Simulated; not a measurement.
Mg$_{16}$CS$_{2}$O$_{16}$ (slab)

```cif
data_structure
_symmetry_space_group_name_H-M 'P 1'
_symmetry_Int_Tables_number 1
_cell_length_a 5.9506
_cell_length_b 5.9506
_cell_length_c 26.7136
_cell_angle_alpha 90.000
_cell_angle_beta 90.000
_cell_angle_gamma 90.000
_cell_volume 945.92
loop_
_atom_site_label
_atom_site_type_symbol
_atom_site_fract_x
_atom_site_fract_y
_atom_site_fract_z
_atom_site_occupancy
Mg1 Mg 0.25000 0.25000 0.29947 1
Mg2 Mg 0.25000 0.75000 0.29947 1
Mg3 Mg 0.75000 0.25000 0.29947 1
Mg4 Mg 0.75000 0.75000 0.29947 1
O1 O 0.50000 0.50000 0.29947 1
O2 O 0.50000 0.00000 0.29947 1
O3 O 0.00000 0.50000 0.29947 1
O4 O 0.00000 0.00000 0.29947 1
Mg5 Mg 0.50000 0.50000 0.37823 1
Mg6 Mg 0.50000 0.00000 0.37823 1
Mg7 Mg 0.00000 0.50000 0.37823 1
Mg8 Mg 0.00000 0.00000 0.37823 1
O5 O 0.75000 0.75000 0.37823 1
O6 O 0.75000 0.25000 0.37823 1
O7 O 0.25000 0.75000 0.37823 1
O8 O 0.25000 0.25000 0.37823 1
Mg9 Mg 0.75008 0.75005 0.45734 1
Mg10 Mg 0.75011 0.25009 0.45734 1
Mg11 Mg 0.24990 0.75003 0.45734 1
Mg12 Mg 0.24986 0.24984 0.45734 1
O9 O 0.99993 0.99967 0.45717 1
O10 O 0.00006 0.50033 0.45719 1
O11 O 0.50006 0.99967 0.45705 1
O12 O 0.49990 0.50033 0.45706 1
Mg13 Mg 0.99989 0.00021 0.53587 1
Mg14 Mg 0.00003 0.49991 0.53582 1
Mg15 Mg 0.49999 0.00050 0.53546 1
Mg16 Mg 0.49993 0.49939 0.53545 1
O13 O 0.25053 0.24926 0.53704 1
O14 O 0.25054 0.75005 0.53772 1
O15 O 0.74937 0.25073 0.53703 1
O16 O 0.74945 0.75000 0.53770 1
S1 S 0.87503 0.01847 0.65312 1
C1 C 0.99865 0.25011 0.65431 1
S2 S 0.12281 0.48139 0.65301 1
```

Relaxed with some atoms or directions held in place (force components of up to 0.5 eV/Å remain).

Level of theory: DFT PBE+D3(BJ), scalar-relativistic, plane waves, PAW.

In a PAW calculation such maps are meaningful between the atoms, not at the nuclei.

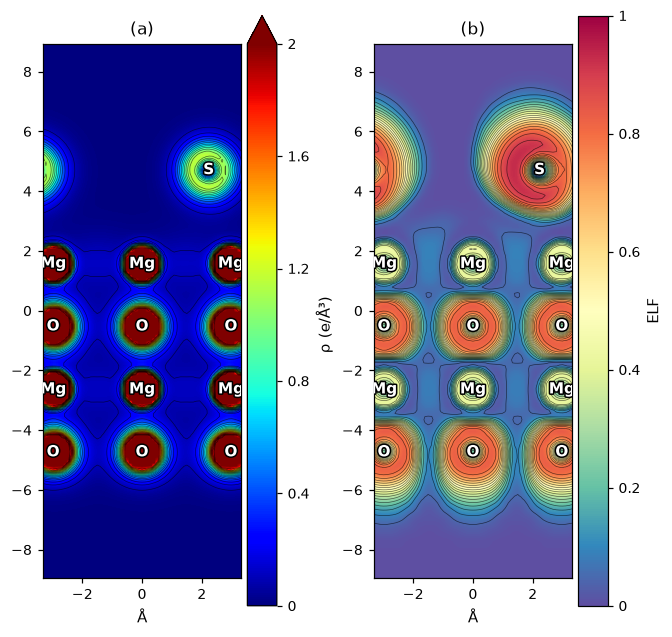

Figure 1. (a) valence charge density (pseudo); (b) electron localisation function on the (010) plane of the calculation cell, a cut from vacuum to vacuum.

### Interpret the plot.

- The section cuts through O, Mg and S sites.
- Mg–O (2.10 Å): ρ at the midpoint is about 0.35 e/Å³; the ELF peaks at about 0.85 in the valence shell of O, 0.7 Å from its nucleus, and is about 0.30 at the midpoint; an ionic contact with no shared pair.
- The density dies away to nearly zero in the vacuum.
- The ELF also peaks beside S, away from the bonds: lone-pair regions.

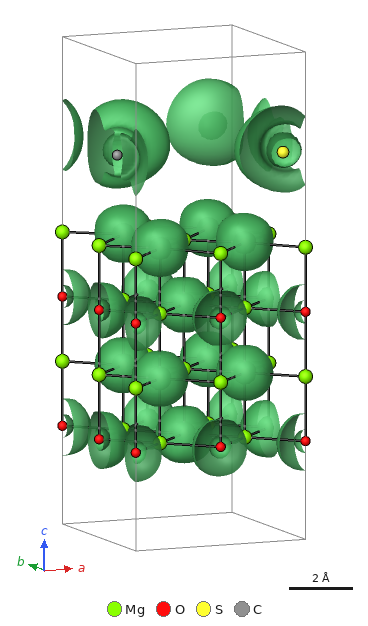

Figure 2. Isosurface of the electron localisation function at 0.7 (green), seen slightly off an axis. Core shells and regions of very low density are left out. Sticks mark near contacts.

### Identify the bonds, lone pairs and shells in this picture.

The surface consists of two regions on S in which the atom's valence shell and bonds are merged and 16 regions wrapped around O (the valence shell of each), counted in one cell of 35 atoms. Counts are for one cell; the picture repeats the cell along the surface. Along the contacts the grid gives the following. C–S (1.56 Å): the ELF peaks at about 0.85 between the atoms, as expected for a covalent bond. Mg–O (2.09 Å): the ELF peaks at about 0.85 in the valence shell of O, 0.7 Å from its nucleus, and is about 0.30 at the midpoint; a closed-shell, largely ionic contact.

### Does the calculation give a band gap?

It is gapped, with a Kohn–Sham gap of 2.0 eV at the computed k-points, an upper bound to the gap of this method.

Time and hardware: the PBE+D3(BJ) relaxation behind this (35 atoms in its input) took 12 min of wall time on 4 threads of Arm Neoverse V2, with a peak memory of 3.1 GiB. Command: `dft run input.yaml --threads 4 --pin off --max-ram 10240MiB --backend cpu --events-out ev --progress --plain --runs-dir out`. The host was shared, so the time is rough. The program was a development build.
